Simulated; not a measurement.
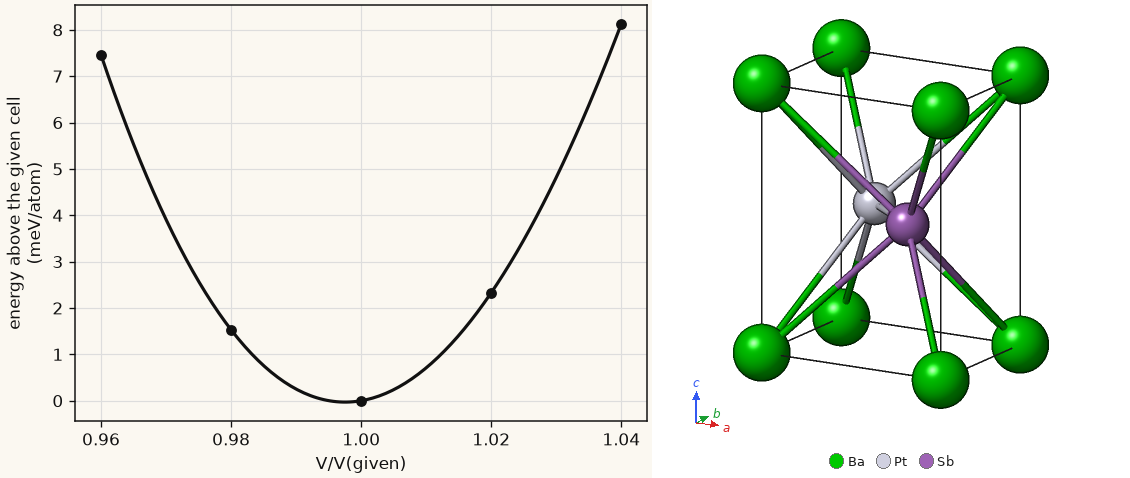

Plotted: energy above the given cell against V/V(given) for BaSbPt, space group P-6m2 (No. 187). The conventional cell is drawn beside the plot.

Structure:
```yaml
crystal:
  lattice:
    - [4.60576, 0.00000, 0.00000]
    - [-2.30288, 3.98871, 0.00000]
    - [0.00000, 0.00000, 4.73033]
  atoms:
    - { symbol: Ba, position: [0.00000, 0.00000, 0.00000] }
    - { symbol: Pt, position: [0.33333, 0.66667, 0.50000] }
    - { symbol: Sb, position: [0.66667, 0.33333, 0.50000] }
```

Computed with an electronic-structure code: plane-wave density functional theory, PAW datasets, Gaussian smearing 0.05 eV: equation of state, the given zero-pressure cell scaled in volume with shape and atoms relaxed (as far as symmetry leaves them free). Level: PBE with D3(BJ)-ATM, no spin polarisation. The state reached is without moments.

exact exchange fraction 0; fraction rule fixed; exchange screening 0 1/Å; wave cutoff 420 eV; k mesh 6×6×6.

V(given) is 28.97 Å³/atom.

From this curve and the settings, what does the calculation give for the pressure at the same points?

The pressure falls from 2.31 GPa at V/V(given) 0.96 to −2.05 GPa at 1.04, and changes sign near 1.00.

| V/V(given) | pressure (GPa) |
| --- | --- |
| 0.96 | 2.31 |
| 0.98 | 1.05 |
| 1.00 | −0.08 |
| 1.02 | −1.12 |
| 1.04 | −2.05 |

Limits of the calculation: no spin-orbit coupling, which matters for these elements.

Cost: 5 of the runs behind this (inputs of 3 atoms) took 6.9 to 7.8 s of wall time each (median 7.2 s), on 4 threads of Arm Neoverse V1. Launch command: `dft run input.yaml --threads 4 --pin off --max-ram 8192MiB --backend cpu --events-out ev --progress --plain --runs-dir out`. The hosts were shared, so the times are rough. The program was a development build.
